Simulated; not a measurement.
**Run report: CdS, geometry relaxation**

System: CdS (F-43m, 2 atoms in the cell).
Method: DFT PBEsol, scalar-relativistic, plane waves, PAW, no spin polarisation.

The structure derives from an entry of the Crystallography Open Database.

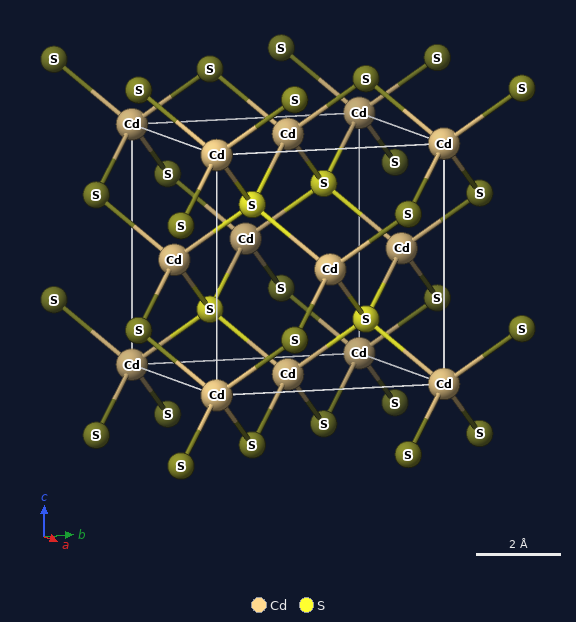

Fig. 1: The structure as given in the input (ball-and-stick view of the cell 4 times as large as that of the calculation, set on its symmetry axes, seen slightly off an axis; neighbours outside the cell are drawn fainter). An atom can appear more than once, as a periodic image.

**Input**
```yaml
crystal:
  lattice:
    - [0.0, -2.91, -2.91]
    - [2.91, 0.0, -2.91]
    - [2.91, -2.91, 0.0]
  atoms:
    - { symbol: Cd, position: [0.0, 0.0, 0.0] }
    - { symbol: S, position: [0.75, 0.75, 0.75] }
basis:
  ecutwfc: 420
kpoints:
  mp_grid: { grid: [8, 8, 8] }
hamiltonian:
  xc: pbesol
scf:
  occupations: { method: gaussian, width: 0.02 }
output:
  forces: true
  stress: true
  eigenvalues: true
  write_density: true
  write_potential: true
  elf: true
  volumetric_format: npy
relax:
  adjacent_minimum: "off"
  f_tol: 0.005
  max_steps: 80
  cell: { stress_tol: 0.05 }
```

Run as:
```bash
dft run input.yaml --threads 2 --pin off --max-ram 5120MiB --backend cpu --events-out ev --progress --plain --runs-dir out
```

**Log**
```
Engine: dft, aarch64-unknown-linux-gnu
Pseudopotentials: kind: paw
Pseudopotential: Cd, paw, valence charge 20, recommended cutoff 420 eV (normal), Cd.paw
Pseudopotential: S, paw, valence charge 6, recommended cutoff 420 eV (normal), S.paw
Functional definition: PBEsol
  exchange = pbesol_x
  correlation = pbesol_c
Crystal: 2 atoms, lattice volume = 49.284 Å³
Basis set: ecut = 420 eV, 941 PW (Γ), exchange–correlation on 60×60×60 points (8 copies of the dense FFT grid, shifted against one another)
Bands: 17, of which v1, the nominal top of the filled ones, is band 13 counted from 1 (12 counted from 0)
Symmetry: 24 space group operations
Space group: F-43m (ITA 216), of the structure as read, at distance tolerance 3.7e-5 Å
k-points: 29 of 512 (time reversal used)
Non-local potential: Cd, projectors of the file, l = 0: 3, l = 1: 2, l = 2: 2, l = 3: 1
Non-local potential: S, projectors of the file, l = 0: 2, l = 1: 2, l = 2: 2
PAW form: soft (Blöchl's): semilocal exchange-correlation on the pseudo side does not see the compensation charge
PAW frozen core: Cd, regenerated for the run's functional, and the local potential with it (the file was generated under x = pbe(κ = 0.804, μ = 0.2195149727645171), c = pbe(β = 0.06672455060314922))
PAW frozen core: S, regenerated for the run's functional, and the local potential with it (the file was generated under x = pbe(κ = 0.804, μ = 0.2195149727645171), c = pbe(β = 0.06672455060314922))
PAW one-centre angular grid: Cd, 590 points (default); XC on 64 Gauss nodes
PAW one-centre angular grid: S, 110 points (default); XC on 64 Gauss nodes
Initial density: superposition of atomic densities (neutral atoms: chi_scale 0, normalization atom), corrected by the library's trained network
Initial wavefunctions: pseudopotential atomic-orbital guess
Functional: x = pbesol(κ = 0.804, μ = 0.12345679012345678), c = pbesol(β = 0.046)
SCF iter   1: F=—  HF=-9070.228327 eV  |F-HF|=—  |Δ(HF+E_count)|=         —  Δρ=5.28e-3  dr2=1.85e-2  ethr=1.77e-3  ⟨swp⟩=5.8  Hψ=2517  notcnv=0
preconditioner: auto → none  [insulator: Δε(μ)=0.948 eV  Ē_g=12.256 eV  σ=0.020 eV  W_gap=1.00  n_scr=14 (ndim 8)  ℏωp=22.4 eV  f_vac=0.127  D(μ)=0.00/eV (n_scr^D=0)  ε∞_Penn≈4.4]
SCF iter   2: F=—  HF=-9070.222990 eV  |F-HF|=—  |Δ(HF+E_count)|=   5.34e-3  Δρ=1.08e-3  dr2=3.21e-4  ethr=7.13e-5  ⟨swp⟩=2.7  Hψ=1104  notcnv=0
SCF iter   3: F=—  HF=-9070.222972 eV  |F-HF|=—  |Δ(HF+E_count)|=   1.89e-5  Δρ=4.94e-4  dr2=6.15e-5  ethr=1.23e-6  ⟨swp⟩=2.0  Hψ=736  notcnv=0
SCF iter   4: F=—  HF=-9070.222978 eV  |F-HF|=—  |Δ(HF+E_count)|=   6.41e-6  Δρ=2.37e-4  dr2=2.40e-5  ethr=2.37e-7  ⟨swp⟩=2.0  Hψ=723  notcnv=0
SCF iter   5: F=—  HF=-9070.222973 eV  |F-HF|=—  |Δ(HF+E_count)|=   4.55e-6  Δρ=2.11e-5  dr2=1.61e-7  ethr=9.23e-8  ⟨swp⟩=2.1  Hψ=751  notcnv=0
SCF iter   6: F=-9070.222974 eV  HF=-9070.222974 eV  |F-HF|=8.76e-9  |Δ(HF+E_count)|=   1.09e-7  Δρ=5.35e-6  dr2=9.04e-9  ethr=3.85e-10  ⟨swp⟩=8.8  Hψ=3205  notcnv=0
SCF 1 converged in 6 iterations: F = -9070.222974 eV  dr2 = 9.04e-9
  greatest PAW one-centre occupation: 1.000 electrons in one spin orbital (limit 2), on the Cd atom at site 0 (counted from 0), in its partial waves of l = 0
relax step   1: F+E_penalty+E_count = -9070.22297354 eV  Δ(F+E_penalty+E_count) = +0.000e0 eV  max|allowed force component| = 1.434e-16 eV/Å  Δτ_max = 0.0000 Å  P = +0.138 GPa  Ω = 49.284 Å³  (6 SCF iters, dr2 threshold 1.00e-7 eV, accepted)
Crystal: 2 atoms, lattice volume = 49.391 Å³
Initial density: handed on by an earlier stage of this run
Initial wavefunctions: those handed on with the density
iter 1 solved again at ethr=1.62e-8 eV; its pass at ethr=3.10e-3 eV (dr2=4.21e-6 eV) is discarded
SCF iter   1: F=—  HF=-9070.223011 eV  |F-HF|=—  |Δ(HF+E_count)|=         —  Δρ=6.38e-5  dr2=2.66e-6  ethr=1.62e-8  ⟨swp⟩=2.0  Hψ=2897  notcnv=0
preconditioner: auto → none  [insulator: Δε(μ)=1.012 eV  Ē_g=12.282 eV  σ=0.020 eV  W_gap=1.00  n_scr=14 (ndim 8)  ℏωp=22.4 eV  f_vac=0.121  D(μ)=0.00/eV (n_scr^D=0)  ε∞_Penn≈4.3]
SCF iter   2: F=—  HF=-9070.223006 eV  |F-HF|=—  |Δ(HF+E_count)|=   4.62e-6  Δρ=2.29e-5  dr2=3.26e-7  ethr=1.02e-8  ⟨swp⟩=2.0  Hψ=748  notcnv=0
SCF iter   3: F=—  HF=-9070.223006 eV  |F-HF|=—  |Δ(HF+E_count)|=   8.04e-9  Δρ=1.33e-5  dr2=7.61e-8  ethr=1.84e-10  ⟨swp⟩=8.3  Hψ=2872  notcnv=0
SCF iter   4: F=-9070.223006 eV  HF=-9070.223006 eV  |F-HF|=2.53e-10  |Δ(HF+E_count)|=   1.51e-8  Δρ=2.57e-6  dr2=2.57e-9  ethr=1.84e-10  ⟨swp⟩=7.9  Hψ=2976  notcnv=0
SCF 2 converged in 4 iterations: F = -9070.223006 eV  dr2 = 2.57e-9
relax step   2: F+E_penalty+E_count = -9070.22300595 eV  Δ(F+E_penalty+E_count) = -3.241e-5 eV  max|allowed force component| = 7.401e-17 eV/Å  Δτ_max = 0.0000 Å  P = +0.005 GPa  Ω = 49.391 Å³  energy of the carried Pulay correction = -1.526e-5 eV  (4 SCF iters, dr2 threshold 4.77e-8 eV, accepted)
Initial wavefunctions: pseudopotential atomic-orbital guess (no wavefunctions were taken with the density)
iter 1 solved again at ethr=1.15e-7 eV; its pass at ethr=3.10e-3 eV (dr2=3.00e-5 eV) is discarded
SCF iter   1: F=—  HF=-9070.223011 eV  |F-HF|=—  |Δ(HF+E_count)|=         —  Δρ=6.52e-6  dr2=6.61e-9  ethr=1.15e-7  ⟨swp⟩=3.0  Hψ=3787  notcnv=0
eigensolver tolerance schedule: the retry pair's looser diagonalisation over-reported the residual by 4536.34 of it (diagonalisation noise at 0.20 of the residual, at the tolerance the schedule requests for it); recorded, not acted on — ethr = c·dr2/N_el stays at c = 1.0e-1
SCF iter   2: F=—  HF=-9070.223028 eV  |F-HF|=—  |Δ(HF+E_count)|=   1.63e-5  Δρ=2.52e-6  dr2=1.38e-9  ethr=2.54e-11  ⟨swp⟩=2.3  Hψ=902  notcnv=0
SCF iter   3: F=—  HF=-9070.223028 eV  |F-HF|=—  |Δ(HF+E_count)|=  3.71e-10  Δρ=1.16e-6  dr2=1.85e-10  ethr=5.32e-12  ⟨swp⟩=2.0  Hψ=688  notcnv=0
SCF iter   4: F=—  HF=-9070.223028 eV  |F-HF|=—  |Δ(HF+E_count)|=  2.00e-10  Δρ=2.12e-7  dr2=3.29e-11  ethr=1.00e-12  ⟨swp⟩=2.2  Hψ=847  notcnv=0
SCF iter   5: F=-9070.223028 eV  HF=-9070.223028 eV  |F-HF|=9.09e-12  |Δ(HF+E_count)|=  7.28e-12  Δρ=5.60e-8  dr2=1.51e-12  ethr=1.00e-12  ⟨swp⟩=5.0  Hψ=1872  notcnv=0
SCF 3 converged in 5 iterations: F = -9070.223028 eV  dr2 = 1.51e-12
relax step   3: F+E_penalty+E_count = -9070.22302783 eV  Δ(F+E_penalty+E_count) = -2.189e-5 eV  max|allowed force component| = 6.476e-17 eV/Å  Δτ_max = 0.0000 Å  P = +0.005 GPa  Ω = 49.391 Å³  stress off target by 4.66e-3 GPa  SCF on the basis re-selected at this cell (its energy is not comparable with the rows above)  (5 SCF iters)
```

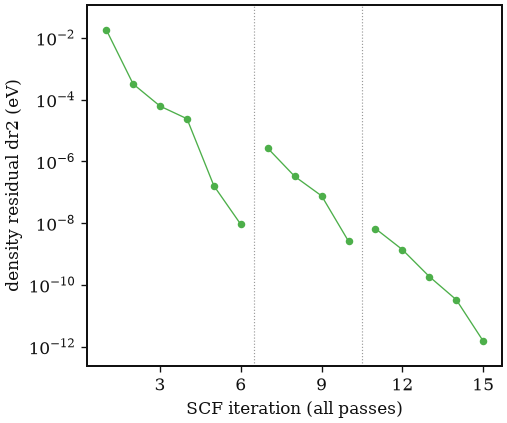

Fig. 2: Convergence of the self-consistent field: density residual dr2 against the SCF iteration. The dotted lines part the SCF passes of the relaxation: geometry steps, rejected trials and re-solves on a re-selected basis. The passes take 6, 4 and 5 iterations.

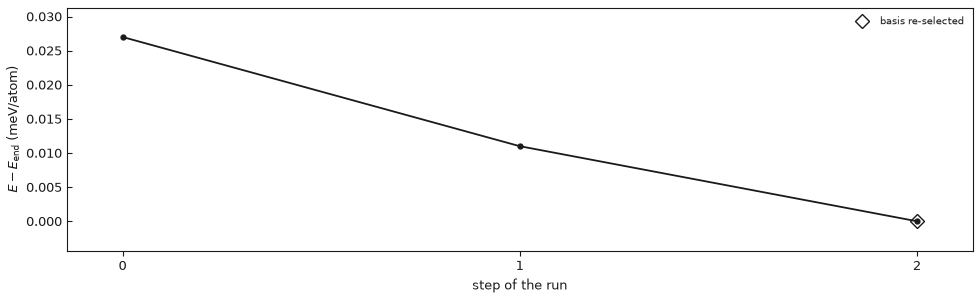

Fig. 3: Progress of the relaxation, step by step (the first geometry is step 0 here and step 1 in the log). The atoms keep their places relative to the cell (all moves are under 0.005 Å). Cell: a = b = c 5.820 → 5.824 Å (+0.1 %). Volume +0.2 %. The space group stays F-43m (No. 216). Over 1 geometry step the energy falls by next to nothing (0.0 meV per atom). All forces vanish by symmetry, so only the cell relaxes. The pressure goes from 0.14 to 0.00 GPa. A last SCF at the same geometry on a re-selected plane-wave basis shifts the energy by next to nothing (0.0 meV per atom).

```
basis re-selected at this cell: Δ(F+E_penalty+E_count) = -2.189e-5 eV, ΔP = -0.000 GPa vs the last step (what re-selecting the basis moved, of the pressure what is left beyond the Pulay correction that the steps carried, after the strain that the cell walked since its last selection, with what the two solves' SCF thresholds leave and, on support functions, any second-order correction that the steps lacked; it is no measure of the basis error at this ecutwfc). This SCF's stress stands 4.66e-3 GPa from its target on what of the cell is left free (relax.cell.stress_tol is 5.00e-2 GPa) and its largest allowed force component is 6.48e-17 eV/Å (relax.f_tol is 5.00e-3 eV/Å): within both
SCF converged after 5 iterations
Free energy (F): -9070.223028 eV
Harris-Foulkes:  -9070.223028 eV  (|F-HF|=9.09e-12)
Internal energy: -9070.223028 eV  (E = F + TS)
E sigma→0 (E₀):  -9070.223028 eV
Fermi energy:    7.374683 eV
--- Per-component energies (eV) ---
  E_band       = -507.637800
  E_kinetic    = 611.341127
  E_local      = -4006.054275  (includes V_loc(G=0)·N_el)
  E_nonlocal   = 65.412104
  E_hartree    = 1837.225444
  E_xc         = -271.274855
  E_vxc        = -308.008687  (∫ρ·V_xc dr)
  E_paw        = -4598.206306  (= ΣΔE_a)
  E_vpaw       = -544.779003  (= ΣTr[D̂ρ^β])
  E_aug_tail   = 0.000015  (compensation charges beyond the density's cutoff)
  E_ewald      = -2709.070191
  E_core_change = 0.403909  (= ΣΔE_core)
  E_smearing   = -0.000000  (= −TS)
  E_closure    = 0.000000  (closes the sum)
  Σ components = -9070.223028   (vs F -9070.223028, Δ=0.00e0)
--- Forces (eV/Å), atoms counted from 1 ---
  atom   1  Cd    -0.00000000     0.00000000     0.00000000
  atom   2  S      0.00000000    -0.00000000    -0.00000000
  max |Σ_I F_I| component: 1.85e-17 eV/Å
--- Stress (GPa, compression-positive) ---
        0.004659       0.000000       0.000000
        0.000000       0.004659       0.000000
        0.000000       0.000000       0.004659
  P = ⅓ Tr σ = 0.0047 GPa (0.047 kbar)
--- Band table (eV; the first three rows and the last of 29) ---
  k-point 0: bands = ["-94.3358", "-55.4381", "-55.4381", "-55.4381", "-5.5387", "-0.8730", "-0.8730", "-0.8730", "-0.3785", "-0.3785", "6.8684", "6.8684", "6.8684", "7.8805", "13.2870", "13.2870", "13.2870"]
  k-point 1: bands = ["-94.3358", "-55.4382", "-55.4381", "-55.4381", "-5.4741", "-0.8499", "-0.8499", "-0.8204", "-0.3797", "-0.3797", "5.8072", "6.7432", "6.7432", "8.7473", "13.0166", "13.4882", "13.4882"]
  k-point 2: bands = ["-94.3358", "-55.4384", "-55.4381", "-55.4381", "-5.3168", "-0.8000", "-0.8000", "-0.6283", "-0.3745", "-0.3745", "4.3194", "6.4618", "6.4618", "9.5395", "13.0155", "13.7968", "13.7968"]
  k-point 28: bands = ["-94.3358", "-55.4386", "-55.4385", "-55.4383", "-4.9588", "-0.6378", "-0.6141", "-0.4204", "-0.3724", "0.2645", "2.8883", "4.5347", "4.6267", "12.1619", "12.2501", "13.9702", "14.7304"]
--- Relaxed structure (2 steps of the walk, 2 accepted, 1 SCFs on fresh bases) ---
  F+E_penalty+E_count = -9070.22302783 eV   max|allowed force component| = 6.476e-17 eV/Å   (the final SCF, on the basis selected at the relaxed cell)
  cell:  # Å, volume = 49.3910 Å³
    - [-7.1335208460538254e-34, -2.9120980273923385, -2.9120980273923385]
    - [2.9120980273923385, -2.802454618092575e-33, -2.9120980273923385]
    - [2.9120980273923385, -2.9120980273923385, -3.0062694994083983e-33]
  atoms:
    - { symbol: Cd, position: [6.3977054280904746e-34, -7.059537024099833e-34, -6.1770948960873555e-34] }
    - { symbol: S, position: [0.7500000000000001, 0.7500000000000001, 0.7500000000000001] }
```

**Trajectory as extended XYZ (Å, eV, eV/Å), 3 frames, from step=1 to step=3**
```
2
Lattice="0.0000 -2.9100 -2.9100 2.9100 0.0000 -2.9100 2.9100 -2.9100 0.0000" Properties=species:S:1:pos:R:3:forces:R:3 step=1 energy=-9070.22297 pressure_GPa=0.14
Cd    0.0000    0.0000    0.0000    0.0000   0.0000   0.0000
S     4.3650   -4.3650   -4.3650    0.0000   0.0000   0.0000
2
Lattice="0.0000 -2.9121 -2.9121 2.9121 0.0000 -2.9121 2.9121 -2.9121 0.0000" Properties=species:S:1:pos:R:3:forces:R:3 step=2 energy=-9070.22301 pressure_GPa=0.00
Cd    0.0000    0.0000    0.0000    0.0000   0.0000   0.0000
S     4.3681   -4.3681   -4.3681    0.0000   0.0000   0.0000
2
Lattice="0.0000 -2.9121 -2.9121 2.9121 0.0000 -2.9121 2.9121 -2.9121 0.0000" Properties=species:S:1:pos:R:3:forces:R:3 step=3 energy=-9070.22303 pressure_GPa=0.00
Cd    0.0000    0.0000    0.0000    0.0000   0.0000   0.0000
S     4.3681   -4.3681   -4.3681    0.0000   0.0000   0.0000
```

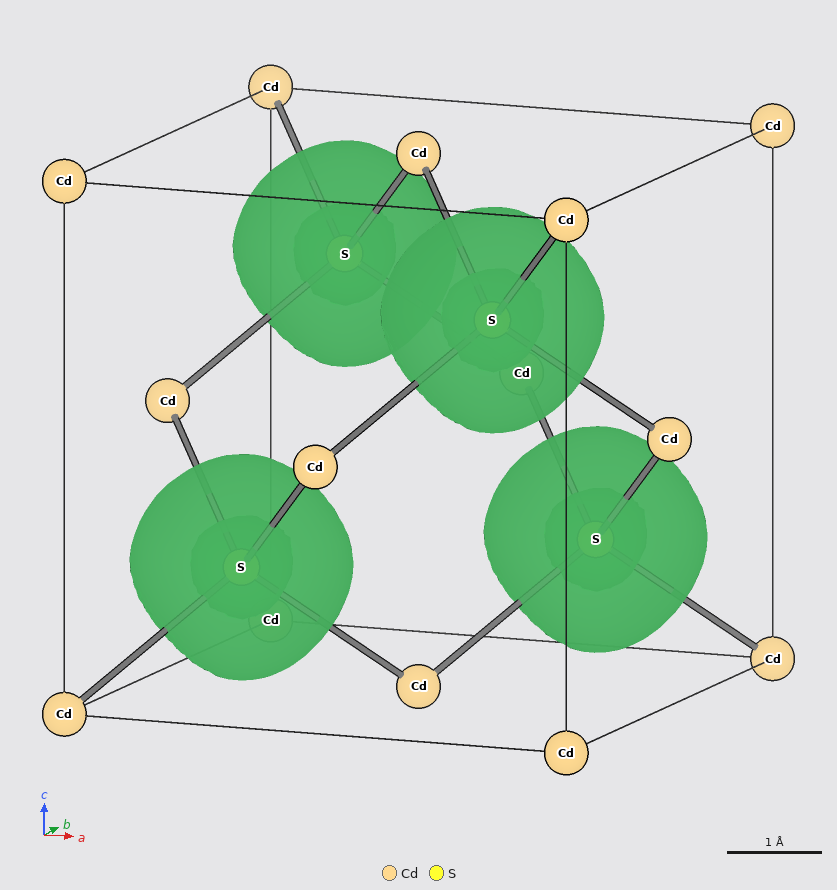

Fig. 4: Isosurface of the electron localisation function at 0.7 (green), seen slightly off an axis. Only the valence region is drawn (cores and ρ < 0.01 e/Å³ removed). Sticks mark near contacts. The outline is the cell set on symmetry axes. Values along some short contacts: Cd–S (2.52 Å): the ELF is about 0.30 at the midpoint. The fields are those of the smooth PAW valence density.

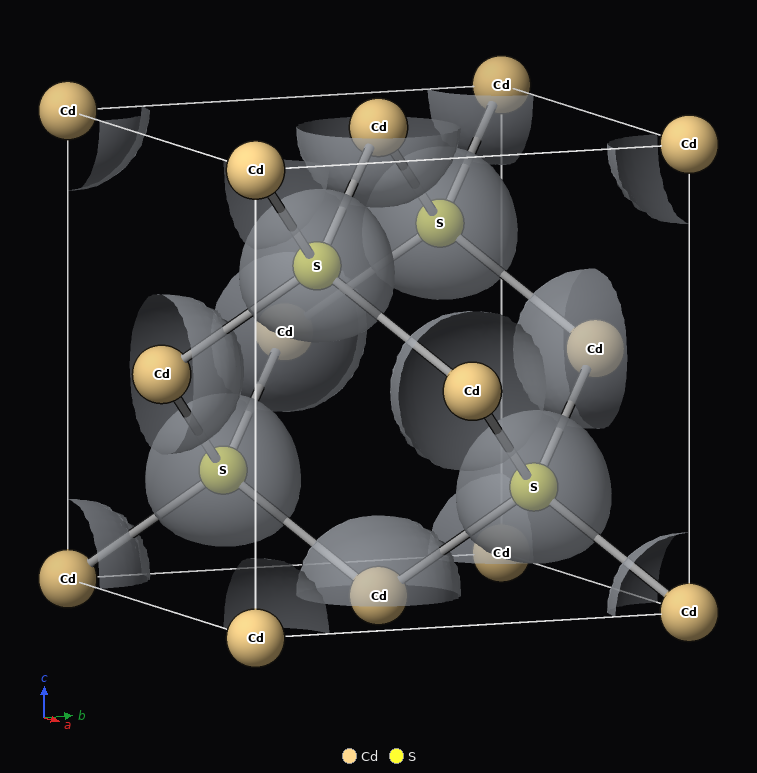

Fig. 5: Isosurface of the valence electron density at 0.6 e/Å³ (grey), seen slightly off an axis. Sticks mark near contacts. The outline is the cell set on symmetry axes. At this value the density breaks into separate islands; it holds about 75 % of the electrons treated as valence (semicore included). It is pinched off along the Cd–S (2.52 Å) contacts. On the grid the lowest density along these lines, outside the cores, is 0.42 e/Å³ (Cd–S, 2.52 Å).

**Summary**

| quantity | value |
| --- | --- |
| outcome | converged |
| space group (tolerance 0.01 Å) | F-43m (216) |
| electrons treated | 26 |
| free energy | −9070.2230 eV |
| Fermi energy | 7.375 eV |
| gap on the k-point mesh | 1.01 eV |
| pressure | 0.00 GPa |
| final volume | 49.39 Å³ |
| largest force (length of the vector) at the end | under 0.001 eV/Å |
| final cell | a = 4.118 Å, b = 4.118 Å, c = 4.118 Å, α = 60.00°, β = 60.00°, γ = 60.00° |
| hardware | 2 threads of Arm Neoverse V1, 24 GiB of memory available, shared host |
| wall time | 4.5 s (CPU time 8.6 s) |
| peak memory | 0.33 GiB |
